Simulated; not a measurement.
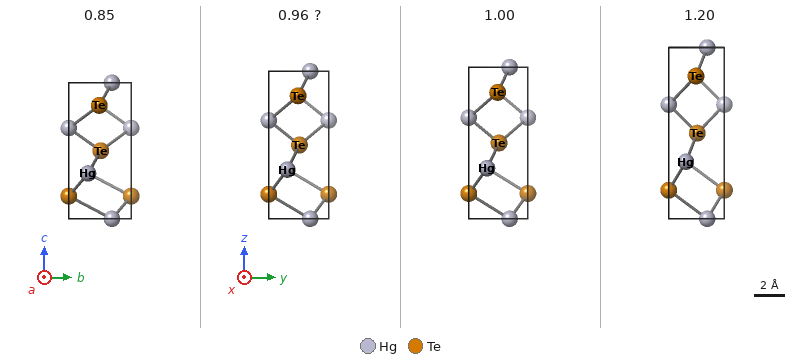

A scan of solid HgTe (P3_221): the ratio of the cell's length along z to its lengths across, counted as 1 for the reference, is changed at fixed volume (a c/a path), with the atoms kept at their fractional coordinates. x, y and z are the Cartesian axes of the input. A ball-and-stick model of the cell of the calculation, seen along the a axis.

Theory: DFT r2SCAN, scalar-relativistic, plane waves, PAW. (plane-wave cutoff 500 eV; k-point mesh 6 × 6 × 4; occupations gaussian; smearing width 0.05 eV; no spin polarisation). Energies (free energies at the smearing named) are counted from the relaxed crystal.

| axial ratio over its reference value | energy change (meV/atom) |
| --- | --- |
| 0.85 | 31.2 |
| 0.92 | 9.2 |
| 0.96 | ? |
| 1.00 | 0.0 |
| 1.10 | 14.7 |
| 1.20 | 59.7 |

### Estimate the missing energy from the other rows, and compare with the calculation.

A straight line between the two neighbours gives 4.6 meV/atom. A cubic through the four nearest rows (0.85, 0.92, 1.00, 1.10) gives, with Lagrange weights, (−0.0853)(31.2) + (0.6111)(9.2) + (0.5133)(0.0) + (−0.0391)(14.7) = 2.4 meV/atom. The calculation gives 2.4 meV/atom, so the cubic is right to the digits shown and the straight line 2.2 meV/atom too high, as the curve bends upwards here.

The whole profile:

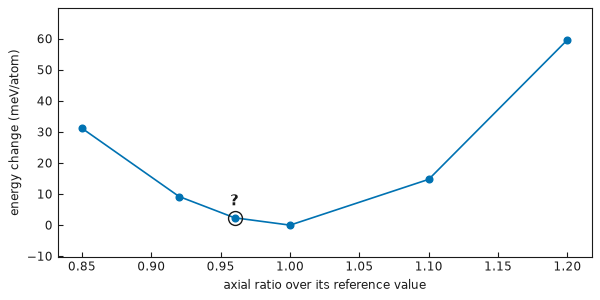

Timing: 6 of the runs behind this (r2SCAN single point; inputs of 6 atoms) took 68 to 80 s of wall time each (median 76 s), on one thread of Intel Xeon at 2.5 GHz (Skylake/Cascade Lake). Launch command: `dft run input.yaml --threads 1 --pin off --max-ram 2560MiB --backend cpu --events-out ev --progress --plain --runs-dir out`. The hosts were shared with other jobs. The program was a development build.
